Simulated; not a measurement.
# Geometry relaxation of In₇Ga₇P₁₃ (part 1 of 3)

In₇Ga₇P₁₃ (defect cell, 27 atoms in the cell), computed with DFT PBE, scalar-relativistic, plane waves, PAW, spin-polarised.

The structure derives from a Materials Project entry. It belongs to a series of runs on one base structure; here: P vacancy (site a), charge +0, atoms relaxed at the host's cell, started again with a moment of 3 μB. Figures and captions count atoms from 1; the log counts them from 0 in places.

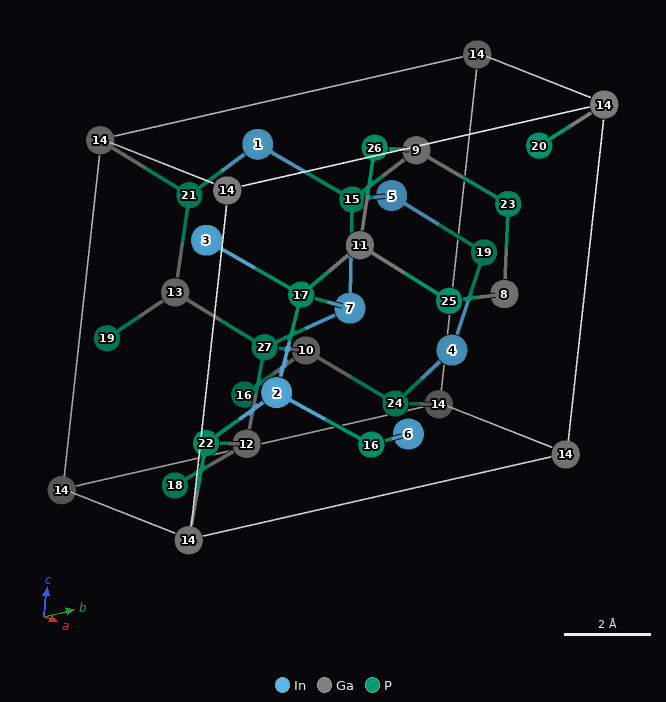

Figure 1. The input geometry (ball-and-stick view of the cell of the calculation, seen slightly off an axis; atoms are numbered from 1 in the order of the input). An atom can appear more than once, as a periodic image.

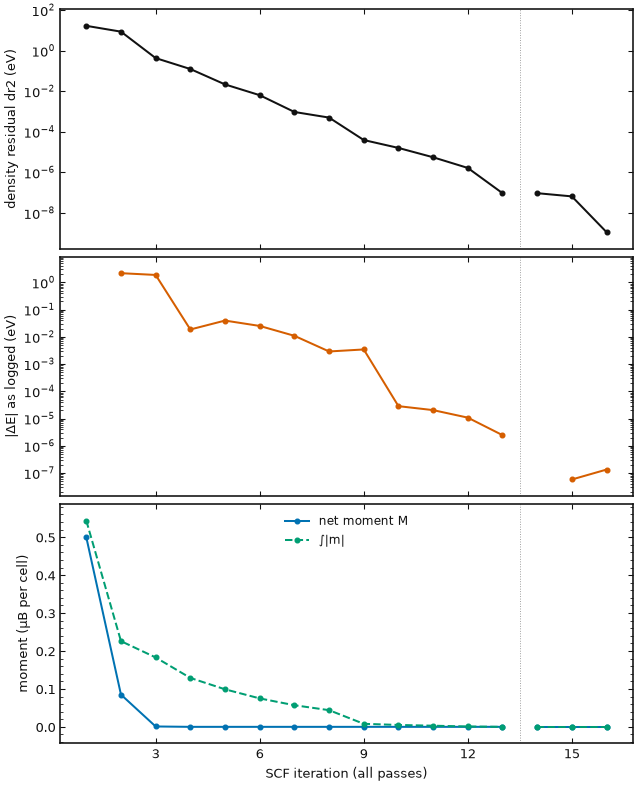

Figure 2. Convergence of the self-consistent field: density residual dr2, size of the energy change and magnetic moment against the SCF iteration. The dotted lines part the SCF passes of the relaxation: geometry steps, rejected trials and re-solves on a re-selected basis. The passes take 13 and 3 iterations. The net moment goes from 0.5 to 0.0 μB per cell, and ∫|m| falls to zero.

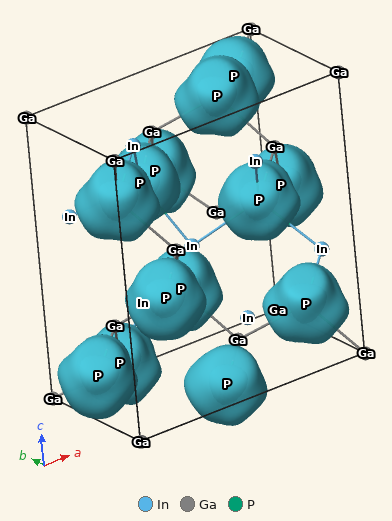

Figure 3. Isosurface of the ELF at 0.65 (cyan), seen slightly off an axis. Core shells and regions of very low density are left out. Sticks mark near contacts. The outline is the calculation cell. Along the contacts the grid gives the following. Ga–P (2.37 Å): the ELF is about 0.75 at the midpoint. In–P (2.54 Å): the ELF is about 0.55 at the midpoint. The fields are those of the smooth PAW valence density.

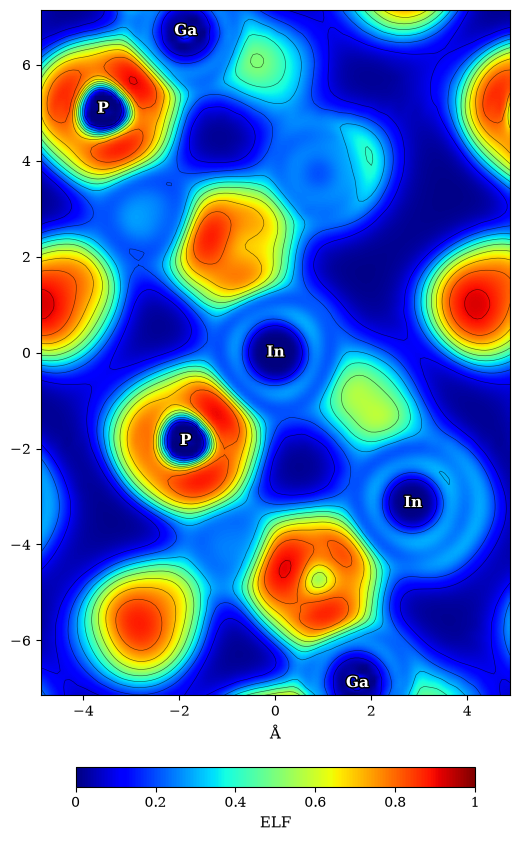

Figure 4. Electron localisation function on the (11̄0) plane of the calculation cell. Ga–P (2.37 Å): the ELF is about 0.75 at the midpoint. In–P (2.63 Å): the ELF is about 0.55 at the midpoint.

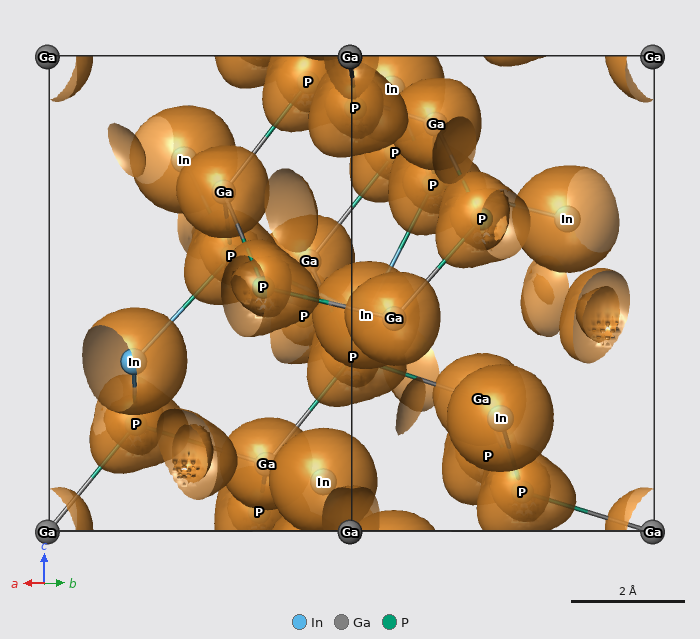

Figure 5. Isosurface of the valence charge density (pseudo) at 0.6 e/Å³ (orange), seen along [110]. Sticks mark near contacts. The outline is the calculation cell. At this value the density breaks into separate islands; it holds about 60 % of the electrons treated as valence (semicore included). It is pinched off along the Ga–P (2.37 Å), In–P (2.54 Å), Ga–P (2.44 Å) and Ga–P (2.48 Å) contacts. On the grid the lowest density along these lines, outside the cores, is 0.52 e/Å³ (Ga–P, 2.37 Å), 0.45 e/Å³ (In–P, 2.54 Å), 0.47 e/Å³ (Ga–P, 2.44 Å) and 0.44 e/Å³ (Ga–P, 2.48 Å).

These pictures come from the run below.

### Input file
```yaml
crystal:
  lattice:
    - [6.0800048153, -1.1700974722, -6.6453272007]
    - [-4.0533365435, -4.680389889, -6.6453272007]
    - [-2.0266682718, 5.8504873613, -6.6453272007]
  atoms:
    - { symbol: In, position: [0.2160691674, 0.3491411903, 0.9303328188] }
    - { symbol: In, position: [0.935898625, 0.2153874313, 0.3565100939] }
    - { symbol: In, position: [0.63932141, 0.0857333609, 0.7813603969] }
    - { symbol: In, position: [0.3859833535, 0.8775855186, 0.2367313952], spin: 0.75 }
    - { symbol: In, position: [0.0692825872, 0.7816475014, 0.6567432507] }
    - { symbol: In, position: [0.7476602716, 0.654127204, 0.1035681354], spin: 0.75 }
    - { symbol: In, position: [0.4994573315, 0.5467935404, 0.4541219209], spin: 0.75 }
    - { symbol: Ga, position: [0.7366902392, 0.8771163203, 0.4472500562], spin: 0.75 }
    - { symbol: Ga, position: [0.4286055534, 0.7057220622, 0.8563535972] }
    - { symbol: Ga, position: [0.1427658693, 0.5685600124, 0.2768046539] }
    - { symbol: Ga, position: [0.8513517446, 0.4282207703, 0.7135119646] }
    - { symbol: Ga, position: [0.5645870404, 0.2827697176, 0.1405466021] }
    - { symbol: Ga, position: [0.284876427, 0.1440989478, 0.5672660252] }
    - { symbol: Ga, position: [1.0022455857, 0.9964507006, 0.9977562111] }
    - { symbol: P, position: [0.3174466306, 0.5863593109, 0.729154902] }
    - { symbol: P, position: [0.012082684, 0.4608917552, 0.1585807564] }
    - { symbol: P, position: [0.7261634186, 0.3284729667, 0.5788957204] }
    - { symbol: P, position: [0.4481795005, 0.1422582148, 0.0394180728] }
    - { symbol: P, position: [0.1719943804, 0.0130880656, 0.4520480449] }
    - { symbol: P, position: [0.8680499181, 0.8802395492, 0.8895169887] }
    - { symbol: P, position: [0.0827860641, 0.2264219004, 0.7962417544] }
    - { symbol: P, position: [0.8005786286, 0.0872227506, 0.2244519586] }
    - { symbol: P, position: [0.5123429928, 0.9414845185, 0.656952274] }
    - { symbol: P, position: [0.2313201485, 0.7955204026, 0.0823318008] }
    - { symbol: P, position: [0.9458005811, 0.653639657, 0.512886448] }
    - { symbol: P, position: [0.6547797854, 0.5102737337, 0.9440746655] }
    - { symbol: P, position: [0.3695208929, 0.373243949, 0.3664457617] }
  host:
    lattice:
      - [2.0266682718, 1.1700974722, 6.6453272007]
      - [-2.0266682718, 1.1700974722, 6.6453272007]
      - [0.0, -2.3401949445, 6.6453272007]
    atoms:
      - { symbol: In, position: [0.5005253616, 0.5005253616, 0.5005253616] }
      - { symbol: Ga, position: [0.0002193312, 0.0002193312, 0.0002193312] }
      - { symbol: P, position: [0.1194909212, 0.1194909212, 0.1194909212] }
      - { symbol: P, position: [0.629763386, 0.629763386, 0.629763386] }
basis:
  ecutwfc: 420
  xc_grid: 2
kpoints:
  mp_grid: { grid: [2, 2, 2], shift: [0.5, 0.5, 0.5] }
hamiltonian:
  xc: pbe
scf:
  occupations: { method: gaussian, width: 0.01 }
output:
  forces: true
  stress: false
  eigenvalues: true
  populations: true
  charged_corrections:
    defect_position: [0.59479479, 0.73765194, 0.30908051]
    epsilon: [[14.5266, 0.0, 0.0], [0.0, 14.5266, 0.0], [0.0, 0.0, 14.0868]]
  write_density: true
  write_potential: true
  elf: true
  volumetric_format: npy
magnetization:
  spin_polarized: true
relax:
  adjacent_minimum: "off"
  f_tol: 0.025
  max_steps: 45
```

Run as:
```bash
dft run input.yaml --threads 4 --pin off --max-ram 10240MiB --backend cpu --events-out ev --progress --plain --runs-dir out
```

### What the program printed
```
Engine: dft, aarch64-unknown-linux-gnu
Pseudopotentials: kind: paw
Pseudopotential: In, paw, valence charge 13, recommended cutoff 420 eV (normal), In.paw
Pseudopotential: Ga, paw, valence charge 13, recommended cutoff 420 eV (normal), Ga.paw
Pseudopotential: P, paw, valence charge 5, recommended cutoff 420 eV (normal), P.paw
Functional definition: PBE
  parameter kappa = 0.804
  parameter beta = 0.06672455060314922
  exchange = pbe_x(kappa = kappa, mu = beta*pi^2/3)
  correlation = pbe_c(beta = beta)
Crystal: 27 atoms, lattice volume = 661.866 Å³
Basis set: ecut = 420 eV, 12899 PW (Γ), exchange–correlation on 128×128×128 points (8 copies of the dense FFT grid, shifted against one another)
Bands: 152, of which v1, the nominal top of the filled ones, is band 124 counted from 1 (123 counted from 0)
Symmetry: 1 space group operations
Space group: P1 (ITA 1), of the structure as read, at distance tolerance 8.7e-5 Å
Magnetic group: BNS 1.1 (UNI 1), of the structure as read, at distance tolerance 8.7e-5 Å
k-points: 4 of 8 (time reversal used)
Non-local potential: In, projectors of the file, l = 0: 2, l = 1: 2, l = 2: 2, l = 3: 2
Non-local potential: Ga, projectors of the file, l = 0: 2, l = 1: 2, l = 2: 3, l = 3: 1
Non-local potential: P, projectors of the file, l = 0: 2, l = 1: 2, l = 2: 2
PAW form: soft (Blöchl's): semilocal exchange-correlation on the pseudo side does not see the compensation charge
PAW one-centre angular grid: In, 590 points (default); XC on 64 Gauss nodes
PAW one-centre angular grid: Ga, 590 points (default); XC on 64 Gauss nodes
PAW one-centre angular grid: P, 110 points (default); XC on 64 Gauss nodes
Initial density: superposition of atomic densities (chi_scale 0.1, normalization cell)
Starting moments: Σ|m| = 3 μB on 4 of 27 sites
Initial wavefunctions: pseudopotential atomic-orbital guess
Functional: x = pbe(κ = 0.804, μ = 0.2195149727645171), c = pbe(β = 0.06672455060314922)
SCF iter   1: F=—  HF=-75500.109569 eV  |F-HF|=—  |Δ(HF+E_count)|=         —  Δρ=2.75e-2 (↑2.75e-2 ↓2.64e-2)  dr2=1.67e1  dr2_m=2.08e0  M=0.500 μB ∫|m|=0.544 μB  β_m=0.30  ethr=3.10e-3  ⟨swp⟩=7.6  Hψ=5336  notcnv=0
preconditioner: auto → Kerker (q_TF=auto, 2.315 Å⁻¹)  [metal: Δε(μ)=0.005 eV  Ē_g=12.895 eV  σ=0.010 eV  W_gap=0.27  n_scr=142 (ndim 8)  ℏωp=22.7 eV  f_vac=0.000  D(μ)=34.35/eV (n_scr^D=318)]
spin=Collinear: Kerker preconditioning applied to the charge; magnetization (m = ρ↑ − ρ↓) channel mixes plain (no charge-response kernel on spin).
SCF iter   2: F=—  HF=-75497.941157 eV  |F-HF|=—  |Δ(HF+E_count)|=    2.17e0  Δρ=1.97e-2 (↑1.97e-2 ↓1.96e-2)  dr2=8.62e0  dr2_m=1.05e0  M=0.085 μB ∫|m|=0.226 μB  β_m=0.30  ethr=3.10e-3  ⟨swp⟩=2.0  Hψ=1441  notcnv=0  defer=186
preconditioner: auto → Resta (q_TF=auto, 2.315 Å⁻¹)  ε∞=4.0  [insulator: Δε(μ)=0.016 eV  Ē_g=13.095 eV  σ=0.010 eV  W_gap=0.73  n_scr=142 (ndim 8)  ℏωp=22.7 eV  f_vac=0.000  D(μ)=19.95/eV (n_scr^D=142)  ε∞_Penn≈4.0]
spin=Collinear: Resta preconditioning applied to the charge; magnetization (m = ρ↑ − ρ↓) channel mixes plain (no charge-response kernel on spin).
SCF iter   3: F=—  HF=-75496.071871 eV  |F-HF|=—  |Δ(HF+E_count)|=    1.87e0  Δρ=1.05e-2 (↑9.61e-3 ↓1.05e-2)  dr2=4.29e-1  dr2_m=5.20e-1  M=0.001 μB ∫|m|=0.183 μB  β_m=0.30  ethr=3.10e-3  ⟨swp⟩=3.0  Hψ=1533  notcnv=0  defer=186
SCF iter   4: F=—  HF=-75496.053252 eV  |F-HF|=—  |Δ(HF+E_count)|=   1.86e-2  Δρ=6.95e-3 (↑6.95e-3 ↓6.83e-3)  dr2=1.24e-1  dr2_m=2.61e-1  M=0.000 μB ∫|m|=0.129 μB  β_m=0.30  ethr=1.74e-4  ⟨swp⟩=3.0  Hψ=2442  notcnv=0  defer=187
SCF iter   5: F=—  HF=-75496.092759 eV  |F-HF|=—  |Δ(HF+E_count)|=   3.95e-2  Δρ=4.96e-3 (↑4.96e-3 ↓4.51e-3)  dr2=2.16e-2  dr2_m=1.30e-1  M=0.000 μB ∫|m|=0.099 μB  β_m=0.30  ethr=5.02e-5  ⟨swp⟩=2.9  Hψ=1802  notcnv=0  defer=187
SCF iter   6: F=—  HF=-75496.117842 eV  |F-HF|=—  |Δ(HF+E_count)|=   2.51e-2  Δρ=3.36e-3 (↑3.36e-3 ↓3.26e-3)  dr2=6.37e-3  dr2_m=6.49e-2  M=0.000 μB ∫|m|=0.075 μB  β_m=0.30  ethr=8.75e-6  ⟨swp⟩=2.4  Hψ=2066  notcnv=0  defer=187
SCF iter   7: F=—  HF=-75496.128729 eV  |F-HF|=—  |Δ(HF+E_count)|=   1.09e-2  Δρ=2.37e-3 (↑2.27e-3 ↓2.37e-3)  dr2=9.47e-4  dr2_m=3.24e-2  M=0.000 μB ∫|m|=0.057 μB  β_m=0.30  ethr=2.58e-6  ⟨swp⟩=2.6  Hψ=1784  notcnv=0  defer=187
Mixer restart at iter 7: flushing history
spin-set hold released at iteration 7 (site moments contracting): the magnetisation degrees of freedom join the quasi-Newton model from the next iteration; the mixer history was flushed
SCF iter   8: F=—  HF=-75496.131624 eV  |F-HF|=—  |Δ(HF+E_count)|=   2.90e-3  Δρ=1.66e-3 (↑1.61e-3 ↓1.66e-3)  dr2=5.01e-4  dr2_m=1.61e-2  M=0.000 μB ∫|m|=0.044 μB  β_m=0.65  ethr=3.84e-7  ⟨swp⟩=2.1  Hψ=1759  notcnv=0  defer=187
SCF iter   9: F=—  HF=-75496.135062 eV  |F-HF|=—  |Δ(HF+E_count)|=   3.44e-3  Δρ=4.17e-5 (↑3.95e-5 ↓4.17e-5)  dr2=3.92e-5  dr2_m=3.67e-6  M=0.000 μB ∫|m|=0.008 μB  β_m=0.62  ethr=2.03e-7  ⟨swp⟩=2.5  Hψ=2062  notcnv=0  defer=187
SCF iter  10: F=—  HF=-75496.135091 eV  |F-HF|=—  |Δ(HF+E_count)|=   2.85e-5  Δρ=2.92e-5 (↑2.69e-5 ↓2.92e-5)  dr2=1.60e-5  dr2_m=1.43e-6  M=0.000 μB ∫|m|=0.005 μB  β_m=0.66  ethr=6.33e-9  ⟨swp⟩=21.4  Hψ=13284  notcnv=0
SCF iter  11: F=—  HF=-75496.135111 eV  |F-HF|=—  |Δ(HF+E_count)|=   2.04e-5  Δρ=1.41e-5 (↑1.32e-5 ↓1.41e-5)  dr2=5.54e-6  dr2_m=3.87e-7  M=0.000 μB ∫|m|=0.003 μB  β_m=0.83  ethr=6.33e-9  ⟨swp⟩=12.5  Hψ=10883  notcnv=0
SCF iter  12: F=—  HF=-75496.135122 eV  |F-HF|=—  |Δ(HF+E_count)|=   1.08e-5  Δρ=6.80e-6 (↑6.45e-6 ↓6.80e-6)  dr2=1.65e-6  dr2_m=7.45e-8  M=0.000 μB ∫|m|=0.001 μB  β_m=0.79  ethr=2.24e-9  ⟨swp⟩=12.5  Hψ=8885  notcnv=0
SCF iter  13: F=-75496.135124 eV  HF=-75496.135124 eV  |F-HF|=1.58e-7  |Δ(HF+E_count)|=   2.46e-6  Δρ=1.47e-6 (↑1.44e-6 ↓1.47e-6)  dr2=9.41e-8  dr2_m=1.19e-9  M=0.000 μB ∫|m|=0.000 μB  ethr=6.67e-10  ⟨swp⟩=11.5  Hψ=8040  notcnv=0
WARN: the starting moments were not kept: the SCF closed with an absolute magnetisation of 1.3e-4 μB, where they sum to 3 μB in size (4 sites). That is at most 0.1 of that sum. Measured as dr2_m measures the in/out step, that magnetisation stands 1.7e-10 eV from none, at or under the dr2_threshold of 1.6e-5 eV: it is no larger than a step whose dr2_m would equal this threshold. The system may hold no moment; this SCF shows only that its start led to no more than that. To try another start: raise the starting moments (crystal.atoms[].spin, magnetization.per_species, magnetization.initial_magnetization, or on a non-collinear deck that types none of these the spinor_matrix: blocks that start its atoms; where the total moment is fixed, keep their sum and leave initial_magnetization as it is; typed ones take the place of any that the run laid by itself, positive ones on a crystal's lanthanoids without a Hubbard term where scf.initial_density.shell_occupations: [] is typed) or, if the notice of its spin-set hold's release reads "site moments contracting" or "site moments show no strong build", lengthen the hold (scf.mixing.spin_hold: { on: { confirm: 4 } }). Each may lead to a state that holds a moment. A second SCF, from the converged charge density, with the starting moments and any scf.initial_density.shell_occupations laid on it anew, would have followed, and was not run: the deck does not ask for one (magnetization.retry_lost_moments is false, the default). To let it run, set magnetization.retry_lost_moments: true and run the deck again, where that key's refused combinations let it; where memory then withholds it, that run's warning says so.
SCF 1 converged in 13 iterations: F = -75496.135124 eV  dr2 = 9.41e-8
  greatest PAW one-centre occupation: 0.995 electrons in one spin orbital (limit 2), on the Ga atom at site 7 (counted from 0), in its partial waves of l = 2
relax step   1: F+E_penalty+E_count = -75496.13512436 eV  Δ(F+E_penalty+E_count) = +0.000e0 eV  max|allowed force component| = 8.400e-3 eV/Å  Δτ_max = 0.0000 Å  (13 SCF iters, dr2 threshold 1.56e-5 eV, accepted)
Initial density: handed on by an earlier stage of this run
Starting moments: Σ|m| = 3 μB on 4 of 27 sites; this step starts from the density that it was given
Initial wavefunctions: those handed on with the density
iter 1 solved again at ethr=3.79e-11 eV; its pass at ethr=3.10e-3 eV (dr2=9.35e-8 eV) is discarded
SCF iter   1: F=—  HF=-75496.135124 eV  |F-HF|=—  |Δ(HF+E_count)|=         —  Δρ=1.48e-6 (↑1.44e-6 ↓1.48e-6)  dr2=9.41e-8  dr2_m=1.19e-9  M=0.000 μB ∫|m|=0.000 μB  β_m=0.30  ethr=3.79e-11  ⟨swp⟩=1.0  Hψ=2864  notcnv=0
preconditioner: auto → Resta (q_TF=auto, 2.315 Å⁻¹)  ε∞=3.9  [insulator: Δε(μ)=0.127 eV  Ē_g=13.373 eV  σ=0.010 eV  W_gap=1.00  n_scr=142 (ndim 8)  ℏωp=22.7 eV  f_vac=0.013  D(μ)=0.00/eV (n_scr^D=0)  ε∞_Penn≈3.9]
spin=Collinear: Resta preconditioning applied to the charge; magnetization (m = ρ↑ − ρ↓) channel mixes plain (no charge-response kernel on spin).
iter 2 did not close the SCF: its close was put off for a magnetic moment that had not settled (scf_convergence_deferred on its scf_iter line)
SCF iter   2: F=-75496.135124 eV  HF=-75496.135124 eV  |F-HF|=1.11e-7  |Δ(HF+E_count)|=   5.79e-8  Δρ=1.21e-6 (↑1.19e-6 ↓1.21e-6)  dr2=6.54e-8  dr2_m=7.05e-10  M=0.000 μB ∫|m|=0.000 μB  β_m=0.65  ethr=3.79e-11  ⟨swp⟩=7.6  Hψ=5957  notcnv=0
SCF iter   3: F=-75496.135124 eV  HF=-75496.135124 eV  |F-HF|=2.04e-10  |Δ(HF+E_count)|=   1.34e-7  Δρ=2.00e-7 (↑2.00e-7 ↓1.62e-7)  dr2=1.13e-9  dr2_m=1.44e-11  M=0.000 μB ∫|m|=0.000 μB  ethr=2.65e-11  ⟨swp⟩=6.5  Hψ=6930  notcnv=0
the starting moments were not kept: the SCF closed with an absolute magnetisation of 7.3e-6 μB, where they sum to 3 μB in size (4 sites). That is at most 0.1 of that sum. Measured as dr2_m measures the in/out step, that magnetisation stands 5.2e-13 eV from none, at or under the dr2_threshold of 1.0e-7 eV: it is no larger than a step whose dr2_m would equal this threshold.
SCF 2 converged in 3 iterations: F = -75496.135124 eV  dr2 = 1.13e-9
```

Timing: the PBE relaxation behind this (27 atoms in its input) took 2.1 min of wall time on 4 threads of Arm Neoverse V1, with a peak memory of 2.3 GiB. The machine was shared, so the time is rough. The program was a development build.
